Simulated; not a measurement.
Geometry relaxation, with input and output: TiN

System: TiN (Fm-3m, 2 atoms in the cell).
Method: DFT PBE, scalar-relativistic, plane waves, PAW, no spin polarisation.

The structure derives from an entry of the Crystallography Open Database.

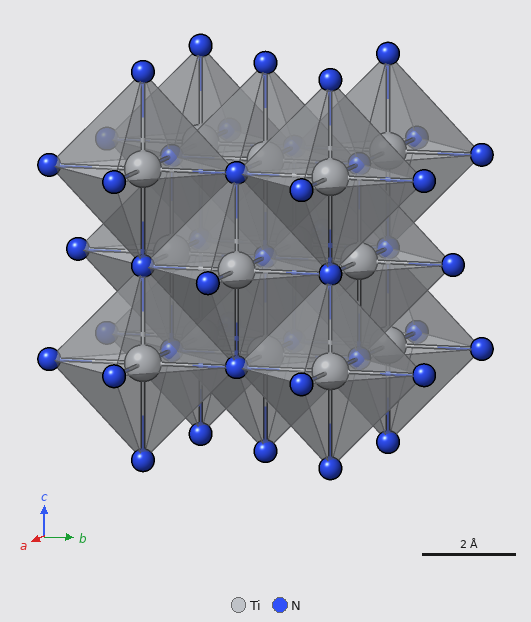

*The starting structure (polyhedral view of the cell 4 times as large as that of the calculation, set on its symmetry axes, seen slightly off an axis; polyhedra are completed across the faces of the cell).*

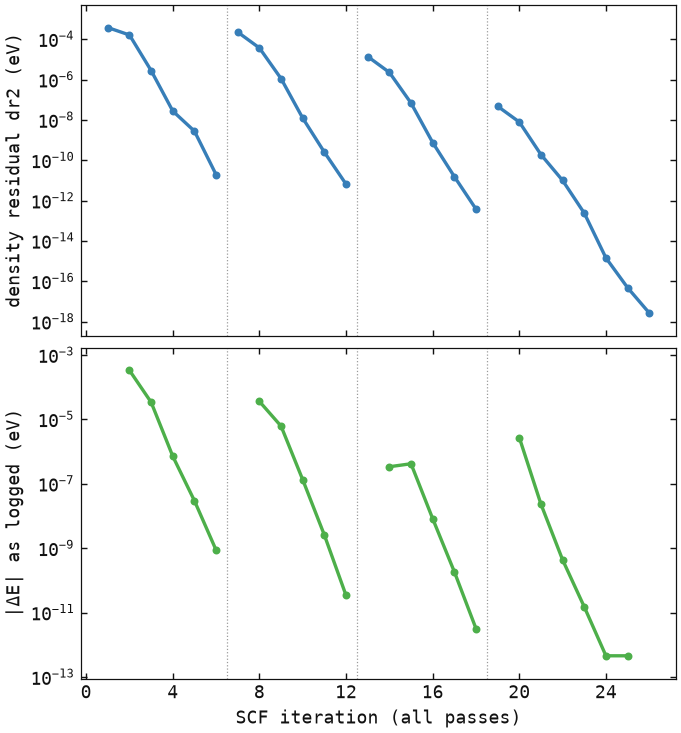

*Convergence of the self-consistent field: density residual dr2 and size of the energy change against the SCF iteration. The dotted lines part the SCF passes of the relaxation: geometry steps, rejected trials and re-solves on a re-selected basis.*

The passes take 6, 6, 6 and 8 iterations.

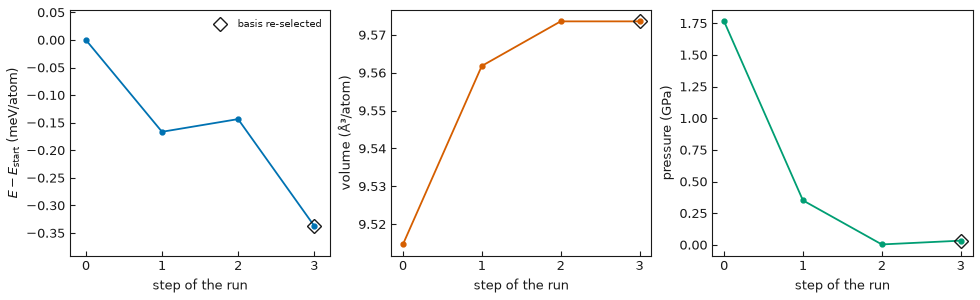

*Progress of the relaxation, step by step (the first geometry is step 0 here and step 1 in the log).*

Over 2 geometry steps the energy falls by 0.1 meV per atom. All forces vanish by symmetry, so only the cell relaxes. Pressure: 1.76 GPa at the start and 0.03 GPa at the end. No atom moves by more than 0.005 Å relative to the cell. Cell: a = b = c 4.238 → 4.247 Å (+0.2 %). Volume +0.6 %. Among the contacts that change: Ti1–N2 2.119 → 2.123 Å. The space group stays Fm-3m (No. 225). A last SCF at the same geometry on a re-selected plane-wave basis shifts the energy by −0.2 meV per atom. (Atoms are counted from 1 in the order of the input.)

The input that produced these results follows, with the program's output.

The input
```yaml
crystal:
  lattice:
    - [0.0, 2.119, 2.119]
    - [2.119, 0.0, 2.119]
    - [2.119, 2.119, 0.0]
  atoms:
    - { symbol: Ti, position: [0.0, 0.0, 0.0] }
    - { symbol: "N", position: [0.5, 0.5, 0.5] }
basis:
  ecutwfc: 420
kpoints:
  mp_grid: { grid: [18, 18, 18] }
hamiltonian:
  xc: pbe
scf:
  occupations: { method: gaussian, width: 0.1 }
output:
  forces: true
  stress: true
  eigenvalues: true
relax:
  adjacent_minimum: "off"
  f_tol: 0.005
  max_steps: 80
  cell: { stress_tol: 0.05 }
```

Launch command:
```bash
dft run input.yaml --threads 1 --pin off --max-ram 2560MiB --backend cpu --events-out ev --progress --plain --runs-dir out
```

Log
```
Engine: dft, x86_64-unknown-linux-gnu
Pseudopotentials: kind: paw
Pseudopotential: Ti, paw, valence charge 12, recommended cutoff 420 eV (normal), Ti.paw
Pseudopotential: N, paw, valence charge 5, recommended cutoff 420 eV (normal), N.paw
Functional definition: PBE
  parameter kappa = 0.804
  parameter beta = 0.06672455060314922
  exchange = pbe_x(kappa = kappa, mu = beta*pi^2/3)
  correlation = pbe_c(beta = beta)
Crystal: 2 atoms, lattice volume = 19.029 Å³
Basis set: ecut = 420 eV, 339 PW (Γ), exchange–correlation on 48×48×48 points (8 copies of the dense FFT grid, shifted against one another)
Bands: 13, of which v1, the nominal top of the filled ones, is band 9 counted from 1 (8 counted from 0)
Symmetry: 48 space group operations
Space group: Fm-3m (ITA 225), of the structure as read, at distance tolerance 2.7e-5 Å
k-points: 195 of 5832
Non-local potential: Ti, projectors of the file, l = 0: 3, l = 1: 2, l = 2: 3, l = 3: 1
Non-local potential: N, projectors of the file, l = 0: 2, l = 1: 2, l = 2: 1
PAW form: soft (Blöchl's): semilocal exchange-correlation on the pseudo side does not see the compensation charge
PAW one-centre angular grid: Ti, 590 points (default); XC on 64 Gauss nodes
PAW one-centre angular grid: N, 110 points (default); XC on 64 Gauss nodes
Initial density: superposition of atomic densities (neutral atoms: chi_scale 0, normalization atom), corrected by the library's trained network
Initial wavefunctions: pseudopotential atomic-orbital guess
Functional: x = pbe(κ = 0.804, μ = 0.2195149727645171), c = pbe(β = 0.06672455060314922)
SCF iter   1: F=—  HF=-2887.109206 eV  |F-HF|=—  |Δ(HF+E_count)|=         —  Δρ=1.76e-3  dr2=3.77e-4  ethr=1.77e-3  ⟨swp⟩=4.4  Hψ=12322  notcnv=0
preconditioner: auto → none  [metal: Δε(μ)=0.038 eV  Ē_g=9.624 eV  σ=0.100 eV  W_gap=0.21  n_scr=8 (ndim 8)  ℏωp=25.5 eV  f_vac=0.000  D(μ)=0.85/eV (n_scr^D=8)  sad-step TF]
SCF iter   2: F=—  HF=-2887.108874 eV  |F-HF|=—  |Δ(HF+E_count)|=   3.32e-4  Δρ=1.06e-3  dr2=1.62e-4  ethr=2.22e-6  ⟨swp⟩=1.3  Hψ=4222  notcnv=0
SCF iter   3: F=—  HF=-2887.108908 eV  |F-HF|=—  |Δ(HF+E_count)|=   3.40e-5  Δρ=1.13e-4  dr2=2.78e-6  ethr=9.51e-7  ⟨swp⟩=2.8  Hψ=3806  notcnv=0
SCF iter   4: F=—  HF=-2887.108907 eV  |F-HF|=—  |Δ(HF+E_count)|=   7.14e-7  Δρ=1.97e-5  dr2=2.74e-8  ethr=1.63e-8  ⟨swp⟩=2.8  Hψ=4056  notcnv=0
iter 5 did not close the SCF: its close was put off for the readings that it lacked (scf_convergence_deferred on its scf_iter line)
SCF iter   5: F=-2887.108907 eV  HF=-2887.108907 eV  |F-HF|=2.05e-9  |Δ(HF+E_count)|=   2.96e-8  Δρ=4.76e-6  dr2=2.76e-9  ethr=1.61e-10  ⟨swp⟩=2.0  Hψ=4145  notcnv=0
SCF iter   6: F=-2887.108907 eV  HF=-2887.108907 eV  |F-HF|=1.64e-11  |Δ(HF+E_count)|=  8.68e-10  Δρ=6.40e-7  dr2=1.92e-11  ethr=1.62e-11  ⟨swp⟩=2.7  Hψ=8182  notcnv=0
SCF 1 converged in 6 iterations: F = -2887.108907 eV  dr2 = 1.92e-11
  greatest PAW one-centre occupation: 0.999 electrons in one spin orbital (limit 2), on the Ti atom at site 0 (counted from 0), in its partial waves of l = 0
relax step   1: F+E_penalty+E_count = -2887.10890690 eV  Δ(F+E_penalty+E_count) = +0.000e0 eV  max|allowed force component| = 5.489e-30 eV/Å  Δτ_max = 0.0000 Å  P = +1.765 GPa  Ω = 19.029 Å³  (6 SCF iters, dr2 threshold 1.00e-7 eV, accepted)
Crystal: 2 atoms, lattice volume = 19.124 Å³
Initial density: handed on by an earlier stage of this run
Initial wavefunctions: those handed on with the density
iter 1 solved again at ethr=1.29e-6 eV; its pass at ethr=3.10e-3 eV (dr2=2.20e-4 eV) is discarded
SCF iter   1: F=—  HF=-2887.109282 eV  |F-HF|=—  |Δ(HF+E_count)|=         —  Δρ=1.02e-3  dr2=2.24e-4  ethr=1.29e-6  ⟨swp⟩=1.0  Hψ=12634  notcnv=0
preconditioner: auto → none  [metal: Δε(μ)=0.037 eV  Ē_g=9.591 eV  σ=0.100 eV  W_gap=0.20  n_scr=8 (ndim 8)  ℏωp=25.5 eV  f_vac=0.000  D(μ)=0.85/eV (n_scr^D=8)]
SCF iter   2: F=—  HF=-2887.109246 eV  |F-HF|=—  |Δ(HF+E_count)|=   3.60e-5  Δρ=3.88e-4  dr2=3.68e-5  ethr=1.29e-6  ⟨swp⟩=1.4  Hψ=2844  notcnv=0
SCF iter   3: F=—  HF=-2887.109240 eV  |F-HF|=—  |Δ(HF+E_count)|=   6.16e-6  Δρ=6.69e-5  dr2=1.11e-6  ethr=2.16e-7  ⟨swp⟩=1.5  Hψ=2665  notcnv=0
iter 4 did not close the SCF: its close was put off for the readings that it lacked (scf_convergence_deferred on its scf_iter line)
SCF iter   4: F=-2887.109240 eV  HF=-2887.109240 eV  |F-HF|=1.01e-9  |Δ(HF+E_count)|=   1.33e-7  Δρ=1.31e-5  dr2=1.22e-8  ethr=6.50e-9  ⟨swp⟩=2.3  Hψ=3169  notcnv=0
iter 5 did not close the SCF: its close was put off for the readings that it lacked (scf_convergence_deferred on its scf_iter line)
SCF iter   5: F=-2887.109240 eV  HF=-2887.109240 eV  |F-HF|=1.98e-10  |Δ(HF+E_count)|=   2.54e-9  Δρ=1.24e-6  dr2=2.49e-10  ethr=7.17e-11  ⟨swp⟩=2.5  Hψ=4106  notcnv=0
SCF iter   6: F=-2887.109240 eV  HF=-2887.109240 eV  |F-HF|=4.09e-12  |Δ(HF+E_count)|=  3.41e-11  Δρ=2.09e-7  dr2=6.50e-12  ethr=1.47e-12  ⟨swp⟩=1.0  Hψ=6666  notcnv=0
SCF 2 converged in 6 iterations: F = -2887.109240 eV  dr2 = 6.50e-12
relax step   2: F+E_penalty+E_count = -2887.10924012 eV  Δ(F+E_penalty+E_count) = -3.332e-4 eV  max|allowed force component| = 2.268e-30 eV/Å  Δτ_max = 0.0000 Å  P = +0.351 GPa  Ω = 19.124 Å³  energy of the carried Pulay correction = -2.876e-4 eV  (6 SCF iters, dr2 threshold 2.00e-7 eV, accepted)
Crystal: 2 atoms, lattice volume = 19.147 Å³
iter 1 solved again at ethr=7.97e-8 eV; its pass at ethr=3.10e-3 eV (dr2=1.36e-5 eV) is discarded
SCF iter   1: F=—  HF=-2887.109195 eV  |F-HF|=—  |Δ(HF+E_count)|=         —  Δρ=2.52e-4  dr2=1.38e-5  ethr=7.97e-8  ⟨swp⟩=1.0  Hψ=12316  notcnv=0
preconditioner: auto → none  [metal: Δε(μ)=0.035 eV  Ē_g=9.587 eV  σ=0.100 eV  W_gap=0.19  n_scr=8 (ndim 8)  ℏωp=25.5 eV  f_vac=0.000  D(μ)=0.86/eV (n_scr^D=8)]
SCF iter   2: F=—  HF=-2887.109195 eV  |F-HF|=—  |Δ(HF+E_count)|=   3.38e-7  Δρ=9.60e-5  dr2=2.26e-6  ethr=7.97e-8  ⟨swp⟩=1.4  Hψ=2848  notcnv=0
iter 3 did not close the SCF: its close was put off for the readings that it lacked (scf_convergence_deferred on its scf_iter line)
SCF iter   3: F=-2887.109194 eV  HF=-2887.109195 eV  |F-HF|=5.41e-8  |Δ(HF+E_count)|=   4.18e-7  Δρ=1.66e-5  dr2=6.82e-8  ethr=1.33e-8  ⟨swp⟩=1.5  Hψ=2662  notcnv=0
iter 4 did not close the SCF: its close was put off for the readings that it lacked (scf_convergence_deferred on its scf_iter line)
SCF iter   4: F=-2887.109194 eV  HF=-2887.109194 eV  |F-HF|=6.50e-11  |Δ(HF+E_count)|=   8.24e-9  Δρ=3.25e-6  dr2=7.52e-10  ethr=4.01e-10  ⟨swp⟩=2.3  Hψ=3168  notcnv=0
iter 5 did not close the SCF: its close was put off for the readings that it lacked (scf_convergence_deferred on its scf_iter line)
SCF iter   5: F=-2887.109194 eV  HF=-2887.109194 eV  |F-HF|=1.18e-11  |Δ(HF+E_count)|=  1.85e-10  Δρ=3.06e-7  dr2=1.54e-11  ethr=4.42e-12  ⟨swp⟩=2.5  Hψ=4093  notcnv=0
SCF iter   6: F=-2887.109194 eV  HF=-2887.109194 eV  |F-HF|=4.55e-13  |Δ(HF+E_count)|=  3.18e-12  Δρ=5.05e-8  dr2=3.77e-13  ethr=1.00e-12  ⟨swp⟩=1.0  Hψ=5850  notcnv=0
SCF 3 converged in 6 iterations: F = -2887.109194 eV  dr2 = 3.77e-13
relax step   3: F+E_penalty+E_count = -2887.10919450 eV  Δ(F+E_penalty+E_count) = +4.562e-5 eV  max|allowed force component| = 3.731e-30 eV/Å  Δτ_max = 0.0000 Å  P = +0.003 GPa  Ω = 19.147 Å³  energy of the carried Pulay correction = -3.593e-4 eV  (6 SCF iters, dr2 threshold 2.00e-7 eV, accepted)
Initial wavefunctions: pseudopotential atomic-orbital guess (no wavefunctions were taken with the density)
iter 1 solved again at ethr=2.15e-9 eV; its pass at ethr=3.10e-3 eV (dr2=3.66e-7 eV) is discarded
SCF iter   1: F=—  HF=-2887.109578 eV  |F-HF|=—  |Δ(HF+E_count)|=         —  Δρ=3.79e-5  dr2=4.72e-8  ethr=2.15e-9  ⟨swp⟩=3.0  Hψ=19142  notcnv=0
preconditioner: auto → none  [metal: Δε(μ)=0.034 eV  Ē_g=9.588 eV  σ=0.100 eV  W_gap=0.19  n_scr=8 (ndim 8)  ℏωp=25.5 eV  f_vac=0.000  D(μ)=0.86/eV (n_scr^D=8)]
SCF iter   2: F=—  HF=-2887.109581 eV  |F-HF|=—  |Δ(HF+E_count)|=   2.71e-6  Δρ=1.79e-5  dr2=7.84e-9  ethr=2.77e-10  ⟨swp⟩=2.0  Hψ=3315  notcnv=0
SCF iter   3: F=—  HF=-2887.109581 eV  |F-HF|=—  |Δ(HF+E_count)|=   2.32e-8  Δρ=2.35e-6  dr2=1.89e-10  ethr=4.61e-11  ⟨swp⟩=2.0  Hψ=3477  notcnv=0
iter 4 did not close the SCF: its close was put off for the readings that it lacked (scf_convergence_deferred on its scf_iter line)
SCF iter   4: F=-2887.109581 eV  HF=-2887.109581 eV  |F-HF|=1.27e-11  |Δ(HF+E_count)|=  4.32e-10  Δρ=4.59e-7  dr2=9.90e-12  ethr=1.11e-12  ⟨swp⟩=2.7  Hψ=4187  notcnv=0
iter 5 did not close the SCF: its close was put off for the readings that it lacked (scf_convergence_deferred on its scf_iter line)
SCF iter   5: F=-2887.109581 eV  HF=-2887.109581 eV  |F-HF|=0.00e0  |Δ(HF+E_count)|=  1.50e-11  Δρ=4.40e-8  dr2=2.37e-13  ethr=1.00e-12  ⟨swp⟩=1.0  Hψ=2535  notcnv=0
iter 6 did not close the SCF: its close was put off for the readings that it lacked (scf_convergence_deferred on its scf_iter line)
SCF iter   6: F=-2887.109581 eV  HF=-2887.109581 eV  |F-HF|=0.00e0  |Δ(HF+E_count)|=  4.55e-13  Δρ=4.55e-9  dr2=1.43e-15  ethr=1.00e-12  ⟨swp⟩=1.0  Hψ=2535  notcnv=0
iter 7 did not close the SCF: its close was put off for the readings that it lacked (scf_convergence_deferred on its scf_iter line)
SCF iter   7: F=-2887.109581 eV  HF=-2887.109581 eV  |F-HF|=0.00e0  |Δ(HF+E_count)|=  4.55e-13  Δρ=7.04e-10  dr2=4.78e-17  ethr=1.00e-12  ⟨swp⟩=1.0  Hψ=2535  notcnv=0
SCF iter   8: F=-2887.109581 eV  HF=-2887.109581 eV  |F-HF|=0.00e0  |Δ(HF+E_count)|=    0.00e0  Δρ=1.36e-10  dr2=2.66e-18  ethr=1.00e-12  ⟨swp⟩=1.3  Hψ=5953  notcnv=0
SCF 4 converged in 8 iterations: F = -2887.109581 eV  dr2 = 2.66e-18
relax step   4: F+E_penalty+E_count = -2887.10958065 eV  Δ(F+E_penalty+E_count) = -3.862e-4 eV  max|allowed force component| = 3.698e-30 eV/Å  Δτ_max = 0.0000 Å  P = +0.033 GPa  Ω = 19.147 Å³  stress off target by 3.30e-2 GPa  SCF on the basis re-selected at this cell (its energy is not comparable with the rows above)  (8 SCF iters)
basis re-selected at this cell: Δ(F+E_penalty+E_count) = -3.862e-4 eV, ΔP = +0.030 GPa vs the last step (what re-selecting the basis moved, of the pressure what is left beyond the Pulay correction that the steps carried, after the strain that the cell walked since its last selection, with what the two solves' SCF thresholds leave and, on support functions, any second-order correction that the steps lacked; it is no measure of the basis error at this ecutwfc). This SCF's stress stands 3.30e-2 GPa from its target on what of the cell is left free (relax.cell.stress_tol is 5.00e-2 GPa) and its largest allowed force component is 3.70e-30 eV/Å (relax.f_tol is 5.00e-3 eV/Å): within both
SCF converged after 8 iterations
Free energy (F): -2887.109581 eV
Harris-Foulkes:  -2887.109581 eV  (|F-HF|=0.00e0)
Internal energy: -2887.105302 eV  (E = F + TS)
E sigma→0 (E₀):  -2887.107441 eV
Entropy (-TS):   -0.004279 eV (-2.139 meV/atom)
Fermi energy:    17.070756 eV
--- Per-component energies (eV) ---
  E_band       = -93.052087
  E_kinetic    = 406.347364
  E_local      = -790.541914  (includes V_loc(G=0)·N_el)
  E_nonlocal   = 51.267394
  E_hartree    = 314.951990
  E_xc         = -159.773954
  E_vxc        = -201.413902  (∫ρ·V_xc dr)
  E_paw        = -1174.003844  (= ΣΔE_a)
  E_vpaw       = -188.615227  (= ΣTr[D̂ρ^β])
  E_aug_tail   = 0.000217  (compensation charges beyond the density's cutoff)
  E_ewald      = -1535.352555
  E_smearing   = -0.004279  (= −TS)
  E_closure    = -0.000000  (closes the sum)
  Σ components = -2887.109581   (vs F -2887.109581, Δ=0.00e0)
--- Forces (eV/Å), atoms counted from 1 ---
  atom   1  Ti    -0.00000000     0.00000000     0.00000000
  atom   2  N      0.00000000    -0.00000000     0.00000000
  max |Σ_I F_I| component: 8.38e-30 eV/Å
--- Stress (GPa, compression-positive) ---
        0.033018      -0.000000      -0.000000
       -0.000000       0.033018      -0.000000
       -0.000000      -0.000000       0.033018
  P = ⅓ Tr σ = 0.0330 GPa (0.330 kbar)
--- Band table (eV; the first three rows and the last of 195) ---
  k-point 0: bands = ["-40.7729", "-16.7629", "-16.7629", "-16.7629", "-0.0297", "15.0217", "15.0217", "15.0217", "16.4588", "16.4588", "16.4588", "17.6512", "17.6512"]
  k-point 1: bands = ["-40.7700", "-16.7832", "-16.7646", "-16.7646", "0.0306", "14.6583", "14.7519", "14.7519", "16.5532", "16.5532", "16.6482", "17.9266", "17.9266"]
  k-point 2: bands = ["-40.7617", "-16.8412", "-16.7694", "-16.7694", "0.2069", "13.8774", "14.1893", "14.1893", "16.7539", "16.7539", "16.9671", "18.5819", "18.5819"]
  k-point 194: bands = ["-40.6458", "-17.1587", "-17.1021", "-16.9861", "1.8263", "11.4927", "11.7277", "11.7627", "17.5820", "18.3445", "19.4495", "20.1486", "20.9175"]
--- Relaxed structure (3 steps of the walk, 3 accepted, 1 SCFs on fresh bases) ---
  F+E_penalty+E_count = -2887.10958065 eV   max|allowed force component| = 3.698e-30 eV/Å   (the final SCF, on the basis selected at the relaxed cell)
  cell:  # Å, volume = 19.1472 Å³
    - [-4.23552800234446e-34, 2.1233653584852603, 2.1233653584852603]
    - [2.1233653584852603, 6.974290470025839e-34, 2.1233653584852603]
    - [2.1233653584852603, 2.1233653584852603, 2.8024546180925743e-34]
  atoms:
    - { symbol: Ti, position: [-7.1006737567274815e-37, 1.420134751346482e-36, 2.3668912522446483e-36] }
    - { symbol: N, position: [0.5, 0.5, 0.5] }
```

Trajectory as extended XYZ (Å, eV, eV/Å), 4 frames, from step=1 to step=4
```
2
Lattice="0.0000 2.1190 2.1190 2.1190 0.0000 2.1190 2.1190 2.1190 0.0000" Properties=species:S:1:pos:R:3:forces:R:3 step=1 energy=-2887.10891 pressure_GPa=1.76
Ti    0.0000    0.0000    0.0000    0.0000   0.0000   0.0000
N     2.1190    2.1190    2.1190    0.0000   0.0000   0.0000
2
Lattice="0.0000 2.1225 2.1225 2.1225 0.0000 2.1225 2.1225 2.1225 0.0000" Properties=species:S:1:pos:R:3:forces:R:3 step=2 energy=-2887.10924 pressure_GPa=0.35
Ti    0.0000    0.0000    0.0000    0.0000   0.0000   0.0000
N     2.1225    2.1225    2.1225    0.0000   0.0000   0.0000
2
Lattice="0.0000 2.1234 2.1234 2.1234 0.0000 2.1234 2.1234 2.1234 0.0000" Properties=species:S:1:pos:R:3:forces:R:3 step=3 energy=-2887.10919 pressure_GPa=0.00
Ti    0.0000    0.0000    0.0000    0.0000   0.0000   0.0000
N     2.1234    2.1234    2.1234    0.0000   0.0000   0.0000
2
Lattice="0.0000 2.1234 2.1234 2.1234 0.0000 2.1234 2.1234 2.1234 0.0000" Properties=species:S:1:pos:R:3:forces:R:3 step=4 energy=-2887.10958 pressure_GPa=0.03
Ti    0.0000    0.0000    0.0000    0.0000   0.0000   0.0000
N     2.1234    2.1234    2.1234    0.0000   0.0000   0.0000
```

Key numbers

```csv
quantity,value
outcome,converged
space group (tolerance 0.01 Å),Fm-3m (225)
electrons treated,17
free energy,−2887.1096 eV
Fermi energy,17.071 eV
gap on the k-point mesh,none (metallic)
pressure,0.03 GPa
final volume,19.15 Å³
largest force (length of the vector) at the end,under 0.001 eV/Å
final cell,"a = 3.003 Å, b = 3.003 Å, c = 3.003 Å, α = 60.00°, β = 60.00°, γ = 60.00°"
hardware,"1 thread of Intel Xeon @ 2.50GHz (Skylake/Cascade Lake), 189 GiB of memory available, shared host"
wall time,46 s (CPU time 28 s; the host was busy)
peak memory,0.38 GiB
```

Remarks

The cell holds an odd number of electrons but the run has no spin polarisation.
